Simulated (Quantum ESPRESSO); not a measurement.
# C: fields calculation

The run: fields calculation of C (P-1, 2 atoms in the cell). Method and program: Kohn-Sham DFT of a periodic cell, revPBE with D3, SPMS 1.0 PBE, no spin polarisation (Quantum ESPRESSO 7.5).

The structure derives from a Materials Project entry.

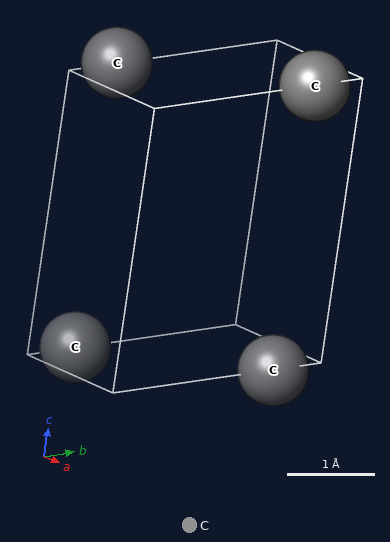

Figure 1. The input geometry (ball-and-stick view of the reduced cell, seen at an oblique angle). An atom can appear more than once, as a periodic image.

Summary

| quantity | value |
| --- | --- |
| outcome | converged |
| space group (tolerance 0.01 Å) | P-1 (2) |
| electrons treated | 8 |
| free energy | −326.6539 eV |
| Fermi energy | 6.899 eV |
| gap on the k-point mesh | none (metallic) |
| pressure | 22.79 GPa |
| largest force (length of the vector) | 8.136 eV/Å |
| hardware | 1 thread of AMD EPYC (Zen 4), 16 GiB of memory available, shared host |
| wall time | 38 s |
| peak memory | 0.16 GiB |

Notes

Settings noted for this run: kshift set to [1, 1, 1]; width set to 0.01 (from 0.2); nosym set to true. Further notes kept with the run: potentials made for another functional. Points of doubt noted for this run: potentials made for another functional.

Input
```
&CONTROL
  calculation = 'scf'
  prefix = 'pwscf'
  outdir = './tmp'
  pseudo_dir = './pseudo'
  tprnfor = .true.
  tstress = .true.
  disk_io = 'low'
/
&SYSTEM
  ibrav = 0
  nat = 2
  ntyp = 1
  ecutwfc = 70
  nbnd = 9
  input_dft = 'revpbe'
  occupations = 'smearing'
  smearing = 'mv'
  degauss = 0.00073499
  vdw_corr = 'grimme-d3'
  dftd3_version = 3
  nosym = .true.
/
&ELECTRONS
  conv_thr = 4d-10
  electron_maxstep = 120
  mixing_beta = 0.5
/
ATOMIC_SPECIES
C     12.0110 06_C_4_1.2_1.2_pbe_n_v1.0.upf
CELL_PARAMETERS angstrom
   2.1273203100   -1.2282824400    0.0000000000
   2.1273203100    1.2282824400    0.0000000000
  -1.3790696300    0.0000000000    3.5028300800
ATOMIC_POSITIONS angstrom
C      3.6263681797   -0.1120502867    0.0674960328
C     -0.7507971897    0.1120502867    3.4353340472
K_POINTS automatic
13 13 8 1 1 1
```

File pp_density.in
```
&INPUTPP
  prefix = 'pwscf'
  outdir = './tmp'
  filplot = 'density.dat'
  plot_num = 0
/
&PLOT
  nfile = 1
  filepp(1) = 'density.dat'
  iflag = 3
  output_format = 6
  fileout = 'density.cube'
/
```

File pp_potential.in
```
&INPUTPP
  prefix = 'pwscf'
  outdir = './tmp'
  filplot = 'potential.dat'
  plot_num = 11
/
&PLOT
  nfile = 1
  filepp(1) = 'potential.dat'
  iflag = 3
  output_format = 6
  fileout = 'potential.cube'
/
```

File pp_elf.in
```
&INPUTPP
  prefix = 'pwscf'
  outdir = './tmp'
  filplot = 'elf.dat'
  plot_num = 8
/
&PLOT
  nfile = 1
  filepp(1) = 'elf.dat'
  iflag = 3
  output_format = 6
  fileout = 'elf.cube'
/
```

File pp_potential_ks.in
```
&INPUTPP
  prefix = 'pwscf'
  outdir = './tmp'
  filplot = 'potential_ks.dat'
  plot_num = 1
/
&PLOT
  nfile = 1
  filepp(1) = 'potential_ks.dat'
  iflag = 3
  output_format = 6
  fileout = 'potential_ks.cube'
/
```

Launched with:
```bash
OMP_NUM_THREADS=1 pw.x -in pw.in > pw.out
OMP_NUM_THREADS=1 pp.x -in pp_density.in > pp_density.out
OMP_NUM_THREADS=1 pp.x -in pp_potential.in > pp_potential.out
OMP_NUM_THREADS=1 pp.x -in pp_elf.in > pp_elf.out
OMP_NUM_THREADS=1 pp.x -in pp_potential_ks.in > pp_potential_ks.out
```

Log
```
This program is part of the open-source Quantum ESPRESSO suite
     for quantum simulation of materials; please cite
         "P. Giannozzi et al., J. Phys.:Condens. Matter 21 395502 (2009);
         "P. Giannozzi et al., J. Phys.:Condens. Matter 29 465901 (2017);
         "P. Giannozzi et al., J. Chem. Phys. 152 154105 (2020);
          URL
     in publications or presentations arising from this work. More details at

     IMPORTANT: XC functional enforced from input :
     Exchange-correlation= REVPBE
                           (   1   4   4   4   0   0   0)
     Any further DFT definition will be discarded
     Please, verify this is what you really want

     G-vector sticks info
     --------------------
     sticks:   dense  smooth     PW     G-vecs:    dense   smooth      PW
     Sum         421     421    139                 9785     9785    1857

     Using Slab Decomposition

     bravais-lattice index     =            0
     lattice parameter (alat)  =       4.6420  a.u.
     unit-cell volume          =     123.5312 (a.u.)^3
     number of atoms/cell      =            2
     number of atomic types    =            1
     number of electrons       =         8.00
     number of Kohn-Sham states=            9
     kinetic-energy cutoff     =      70.0000  Ry
     charge density cutoff     =     280.0000  Ry
     scf convergence threshold =      4.0E-10
     mixing beta               =       0.5000
     number of iterations used =            8  plain     mixing
     Exchange-correlation= REVPBE
                           (   1   4   4   4   0   0   0)

     celldm(1)=   4.642027  celldm(2)=   0.000000  celldm(3)=   0.000000
     celldm(4)=   0.000000  celldm(5)=   0.000000  celldm(6)=   0.000000

     crystal axes: (cart. coord. in units of alat)
               a(1) = (   0.866012  -0.500022   0.000000 )
               a(2) = (   0.866012   0.500022   0.000000 )
               a(3) = (  -0.561407   0.000000   1.425970 )

     reciprocal axes: (cart. coord. in units 2 pi/alat)
               b(1) = (  0.577359 -0.999955  0.227307 )
               b(2) = (  0.577359  0.999955  0.227307 )
               b(3) = ( -0.000000  0.000000  0.701277 )

     PseudoPot. # 1 for C  read from file:
     06_C_4_1.2_1.2_pbe_n_v1.0.upf
     Pseudo is Norm-conserving + core correction, Zval =  4.0
     Generated using ONCVPSP code by D. R. Hamann
     Using radial grid of 1246 points,  4 beta functions with:
                l(1) =   0
                l(2) =   0
                l(3) =   1
                l(4) =   1

     atomic species   valence    mass     pseudopotential
     C                 4.00    12.01100     C ( 1.00)

     No symmetry found

   Cartesian axes

     site n.     atom                  positions (alat units)
         1        C      tau(   1) = (   1.4762610  -0.0456146   0.0274770  )
         2        C      tau(   2) = (  -0.3056426   0.0456146   1.3984928  )

     --------------------------------------------
     DFT-D3 Dispersion Correction (3-body terms):
     --------------------------------------------
       Reference C6 values for interpolation:

         atom   Coordination number   C6
         C          0.000            98.23
         C          0.987            86.49
         C          1.998            58.72
         C          2.999            51.56
         C          3.984            36.41

       Values used:

         atom   Coordination number  R0_AB[au]  C6      C8
         C          3.296            2.750     48.63   1406.51
         C          3.296            2.750     48.63   1406.51

         Molecular C6 ( Ry / a.u.^6 ) =       194.53

     number of k points=   676  Marzari-Vanderbilt smearing, width (Ry)=  0.0007

     Number of k-points >= 100: set verbosity='high' to print them.

     Dense  grid:     9785 G-vectors     FFT dimensions: (  25,  25,  40)

     Initial potential from superposition of free atoms

     starting charge       7.9999, renormalised to       8.0000
     Starting wfcs are    8 randomized atomic wfcs +    1 random wfcs

     Self-consistent Calculation

     iteration #  1     ecut=    70.00 Ry     beta= 0.50
     Davidson diagonalization with overlap
     ethr =  1.00E-02,  avg # of iterations =  5.1

     total energy              =     -23.99650677 Ry
     estimated scf accuracy    <       0.22699506 Ry

     iteration #  2     ecut=    70.00 Ry     beta= 0.50
     Davidson diagonalization with overlap
     ethr =  2.84E-03,  avg # of iterations =  1.2

     total energy              =     -24.00551998 Ry
     estimated scf accuracy    <       0.01884243 Ry

     iteration #  3     ecut=    70.00 Ry     beta= 0.50
     Davidson diagonalization with overlap
     ethr =  2.36E-04,  avg # of iterations =  3.6

     total energy              =     -24.00856629 Ry
     estimated scf accuracy    <       0.00051422 Ry

     iteration #  4     ecut=    70.00 Ry     beta= 0.50
     Davidson diagonalization with overlap
     c_bands:  1 eigenvalues not converged
     ethr =  6.43E-06,  avg # of iterations =  4.4

     total energy              =     -24.00861376 Ry
     estimated scf accuracy    <       0.00002551 Ry

     iteration #  5     ecut=    70.00 Ry     beta= 0.50
     Davidson diagonalization with overlap
     ethr =  3.19E-07,  avg # of iterations =  1.7

     total energy              =     -24.00861663 Ry
     estimated scf accuracy    <       0.00000053 Ry

     iteration #  6     ecut=    70.00 Ry     beta= 0.50
     Davidson diagonalization with overlap
     ethr =  6.60E-09,  avg # of iterations =  2.0

     total energy              =     -24.00861680 Ry
     estimated scf accuracy    <       0.00000004 Ry

     iteration #  7     ecut=    70.00 Ry     beta= 0.50
     Davidson diagonalization with overlap
     ethr =  4.72E-10,  avg # of iterations =  2.1

     total energy              =     -24.00861682 Ry
     estimated scf accuracy    <          3.3E-09 Ry

     iteration #  8     ecut=    70.00 Ry     beta= 0.50
     Davidson diagonalization with overlap
     ethr =  4.14E-11,  avg # of iterations =  2.1

     End of self-consistent calculation

     Number of k-points >= 100: set verbosity='high' to print the bands.

     the Fermi energy is     6.8985 ev

!    total energy              =     -24.00861682 Ry
     estimated scf accuracy    <          8.5E-11 Ry
     smearing contrib. (-TS)   =      -0.00000070 Ry
     internal energy E=F+TS    =     -24.00861612 Ry

     The total energy is F=E-TS. E is the sum of the following terms:
     one-electron contribution =      -7.21430658 Ry
     hartree contribution      =       7.56369711 Ry
     xc contribution           =      -8.64788701 Ry
     ewald contribution        =     -15.68795473 Ry
     DFT-D3 Dispersion         =      -0.02216490 Ry

     convergence has been achieved in   8 iterations

     Forces acting on atoms (cartesian axes, Ry/au):

     atom    1 type  1   force =    -0.21880268    0.22305774   -0.05006909
     atom    2 type  1   force =     0.21880268   -0.22305774    0.05006909

     Total force =     0.447518     Total SCF correction =     0.000006

     Computing stress (Cartesian axis) and pressure

          total   stress  (Ry/bohr**3)                   (kbar)     P=      227.91
   0.00350799   0.00109745  -0.00046917          516.04      161.44      -69.02
   0.00109745   0.00148478   0.00045670          161.44      218.42       67.18
  -0.00046917   0.00045670  -0.00034479          -69.02       67.18      -50.72

=------------------------------------------------------------------------------=
   JOB DONE.
=------------------------------------------------------------------------------=
```

File pp_elf.out
```
This program is part of the open-source Quantum ESPRESSO suite
     for quantum simulation of materials; please cite
         "P. Giannozzi et al., J. Phys.:Condens. Matter 21 395502 (2009);
         "P. Giannozzi et al., J. Phys.:Condens. Matter 29 465901 (2017);
         "P. Giannozzi et al., J. Chem. Phys. 152 154105 (2020);
          URL
     in publications or presentations arising from this work. More details at

     ./tmp/pwscf.save/

     IMPORTANT: XC functional enforced from input :
     Exchange-correlation= REVPBE
                           (   1   4   4   4   0   0   0)
     Any further DFT definition will be discarded
     Please, verify this is what you really want

     G-vector sticks info
     --------------------
     sticks:   dense  smooth     PW     G-vecs:    dense   smooth      PW
     Sum         421     421    139                 9785     9785    1857

     Using Slab Decomposition

     Calling punch_plot, plot_num =   8
     Message from routine do_elf_kin:
     elf/kin + US not fully implemented
     Writing data to file  elf.dat
     Reading data from file  elf.dat

     Writing data to be plotted to file elf.cube
     Plot Type: 3D                     Output format: Gaussian cube

=------------------------------------------------------------------------------=
   JOB DONE.
=------------------------------------------------------------------------------=
```

File pp_potential_ks.out
```
This program is part of the open-source Quantum ESPRESSO suite
     for quantum simulation of materials; please cite
         "P. Giannozzi et al., J. Phys.:Condens. Matter 21 395502 (2009);
         "P. Giannozzi et al., J. Phys.:Condens. Matter 29 465901 (2017);
         "P. Giannozzi et al., J. Chem. Phys. 152 154105 (2020);
          URL
     in publications or presentations arising from this work. More details at

     ./tmp/pwscf.save/

     IMPORTANT: XC functional enforced from input :
     Exchange-correlation= REVPBE
                           (   1   4   4   4   0   0   0)
     Any further DFT definition will be discarded
     Please, verify this is what you really want

     G-vector sticks info
     --------------------
     sticks:   dense  smooth     PW     G-vecs:    dense   smooth      PW
     Sum         421     421    139                 9785     9785    1857

     Using Slab Decomposition

     Calling punch_plot, plot_num =   1
     Writing data to file  potential_ks.dat
     Reading data from file  potential_ks.dat

     Writing data to be plotted to file potential_ks.cube
     Plot Type: 3D                     Output format: Gaussian cube

=------------------------------------------------------------------------------=
   JOB DONE.
=------------------------------------------------------------------------------=
```

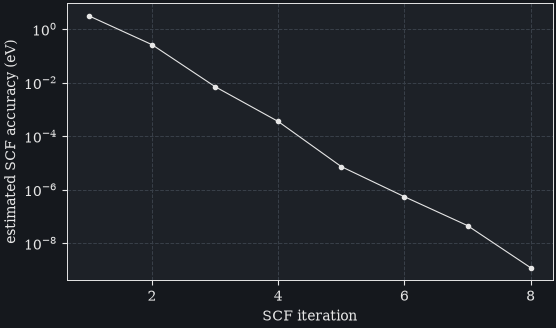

Figure 2. Convergence of the self-consistent field: estimated SCF accuracy against the iteration. The field takes 8 iterations in all.

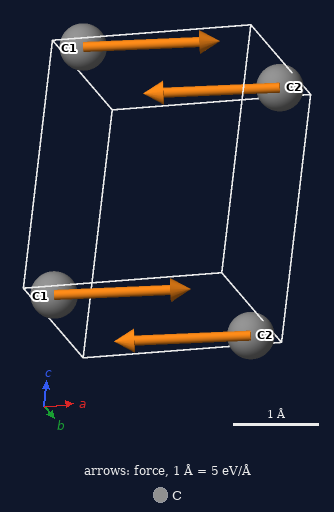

Figure 3. Forces on the atoms as orange arrows (ball-and-stick view of the reduced cell, seen at an oblique angle; atoms are numbered from 1 in the order of the input). The largest act on C1, C2 (8.14 eV/Å). The geometry is not a stationary point of this energy.
